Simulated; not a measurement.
Consider Ge.

Input file:

```
crystal:
  lattice:
    - [0.0, 2.8374271074, 2.8374271074]
    - [2.8374271074, 0.0, 2.8374271074]
    - [2.8374271074, 2.8374271074, 0.0]
  atoms:
    - { symbol: Ge, position: [0.5, 0.5, 0.5] }
    - { symbol: Ge, position: [0.75, 0.75, 0.75] }
basis:
  ecutwfc: 420
kpoints:
  mp_grid: { grid: [12, 12, 12] }
hamiltonian:
  xc: pbe
scf:
  occupations: { method: gaussian, width: 0.1 }
output:
  forces: true
  stress: true
  eigenvalues: true
  write_density: true
  write_potential: true
  elf: true
  volumetric_format: npy
relax:
  adjacent_minimum: "off"
  f_tol: 0.005
  max_steps: 80
  cell: { stress_tol: 0.05 }
```

Command:

```sh
dft run input.yaml --threads 1 --pin off --max-ram 2560MiB --backend cpu --events-out ev --progress --plain --runs-dir out
```

Below, planes, directions and counts refer to the conventional cell (a = 5.76 Å, b = 5.76 Å, c = 5.76 Å, α = 90.00°, β = 90.00°, γ = 90.00°).

The fields are those of the relaxed geometry.

Space group Fd-3m; a cell that goes back to a database of computed crystals (as listed there, or changed since), not necessarily the ambient phase.

These are results of an electronic-structure code, DFT PBE, scalar-relativistic, plane waves, PAW, not measurements.

### What can the converged valence pseudo-density and electron localisation function tell about the bonding?

Ge–Ge (2.49 Å): ρ at the midpoint is about 0.47 e/Å³; the ELF peaks at about 0.75 between the atoms.

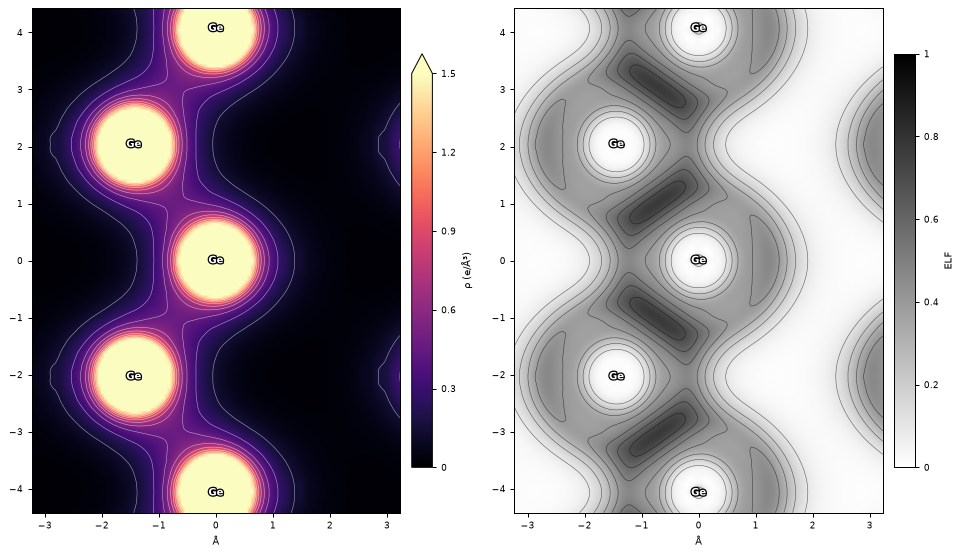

Computed valence pseudo-density and electron localisation function on the (110) plane of the conventional cell, in this order. 

In a PAW calculation such maps are meaningful between the atoms, not at the nuclei.

Time and hardware: a run of the PBE cell relaxation behind this (2 atoms in its input) took 7.6 s on one thread of Intel Xeon 6975P-C (Granite Rapids), with a peak memory of 0.43 GiB. The host was shared with other jobs. The program was a development build.
